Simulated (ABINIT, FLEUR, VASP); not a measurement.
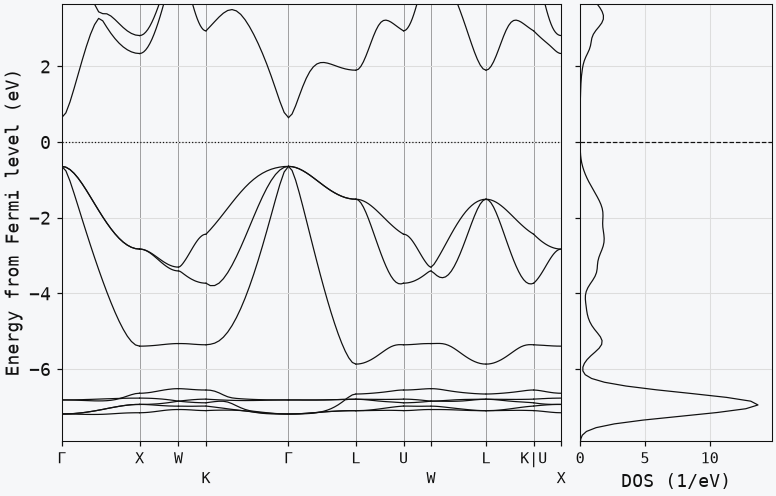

Band structure and density of states. Energies are counted from the Fermi level, put mid-gap where there is a gap. The DOS curve is built from the levels of the k mesh with Gaussians 0.55 eV wide, which also blur the band edges; ripples of that width can come from the mesh.

Which of these calculations gave it?
A. WTe2, space group P6_3/mmc (No. 194), 6 atoms in the cell (a = 3.562 Å, c = 14.847 Å (hexagonal axes)); LDA
B. wurtzite GaAs, space group P6_3mc (No. 186), 4 atoms in the cell (a = 3.994 Å, c = 6.586 Å (hexagonal axes)); r2SCAN
C. Fe3Ge, space group Fm-3m, 4 atoms in the primitive cell (cubic a = 5.751 Å); PBEsol
D. zincblende ZnSe, space group F-43m, 2 atoms in the primitive cell (cubic a = 5.668 Å); PBE

D. A semiconductor. The gap along this path is 1.29 eV and direct: both edges lie at Γ. Three bands meet at the valence-band top at Γ: it is triply degenerate (spin aside). The direct gaps are 5.17 eV at X, 3.41 eV at L and 1.29 eV at Γ. A face-centred cubic lattice: the path Γ–X–W–K–Γ–L–U–W–L–K|U–X runs through the special points of its Brillouin zone.

Level of theory: PBE, VASP PAW PBE potentials, release 64 (Zn, Se), no spin polarisation, no spin-orbit coupling, 10×10×10 k mesh, 520 eV cutoff, Gaussian smearing of 0.02 eV; code VASP.

Spin-orbit coupling is left out, which matters for Se. LDA, GGA and most meta-GGA functionals understate gaps. The cell was derived from a database entry in an earlier step, so it needn't be the measured one.

Wall times: LDA band structure in ABINIT (6 atoms), 9.4 min on one thread; r2SCAN band structure in ABINIT (4 atoms), 13 min on one thread. They ran on various Arm Neoverse and Intel Xeon processors. This isn't a like-for-like benchmark. The hosts were shared with other jobs.
